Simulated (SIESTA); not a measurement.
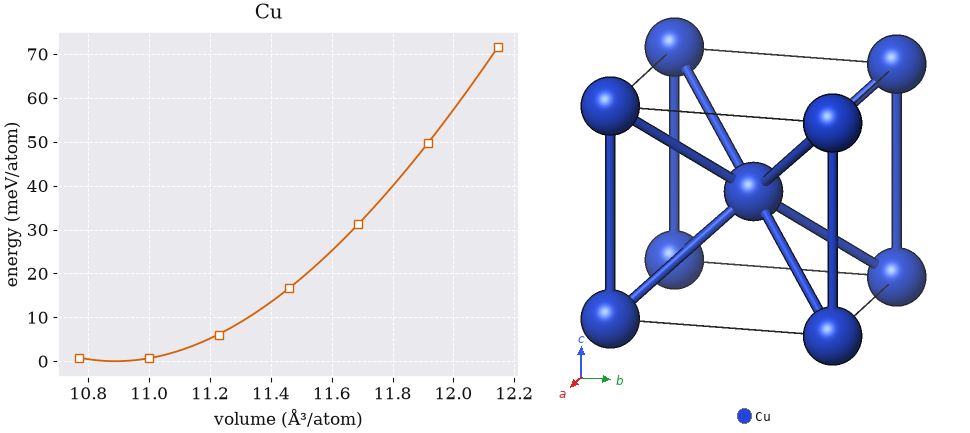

The picture above shows the energy against volume for Cu, space group I4/mmm (No. 139). The conventional cell is drawn beside the plot.

Starting cell:
```
Cu
1.0
    -1.44279    1.44279    1.37608
     1.44279   -1.44279    1.37608
     1.44279    1.44279   -1.37608
Cu
1
Direct
  0.00000 0.00000 0.00000
```

Method: DFT in numerical atomic orbitals with pseudopotentials, no spin polarisation; energies at scaled volumes of the given cell, shape and fractions fixed, counted from the fit's minimum, third-order Birch-Murnaghan fit (SIESTA 5.4.2). Level: LDA.

```csv
setting,value
k mesh,13×13×13
occupations,Fermi–Dirac
smearing width,0.05 eV
potentials,"PseudoDojo 0.4 standard, converted to PSML, two zetas on semicore shells"
program settings,"basis DZP, mesh cutoff 800 Ry"
```

This calculation gives: equilibrium volume 10.89 Å³/atom and bulk modulus 198 GPa.

Now the level changes from LDA to PBEsol. What happens?

The equilibrium volume rises from 10.89 to 11.31 Å³/atom (+3.9 %) and the bulk modulus falls from 198 to 172 GPa (−13 %).

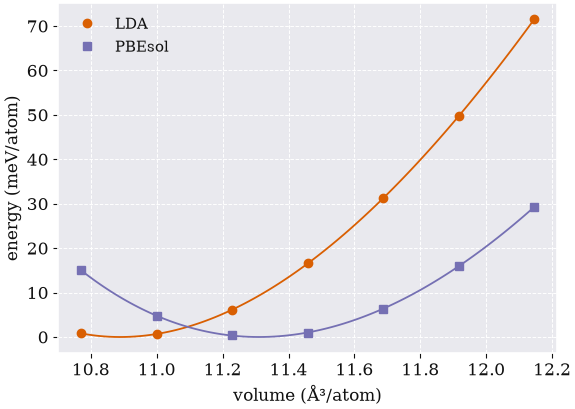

The two results together.

For both, limits of the calculation: mulliken charges mean little with such far-reaching orbitals; short basis over semicore shells; the atomic fractions, and in a volume scan the shape, are frozen while scaling, which makes layered, chain and framework solids too stiff.

V0 and the bulk modulus come from third-order Birch–Murnaghan fits.

Wall time of the runs: LDA single point (7 runs), 18 to 23 s each; PBEsol single point (7 runs), 19 to 23 s each; LDA equation of state, 2.4 min; PBEsol equation of state, 2.5 min. They ran on one thread of Arm Neoverse V2. This isn't a like-for-like benchmark. The hosts were shared with other jobs.
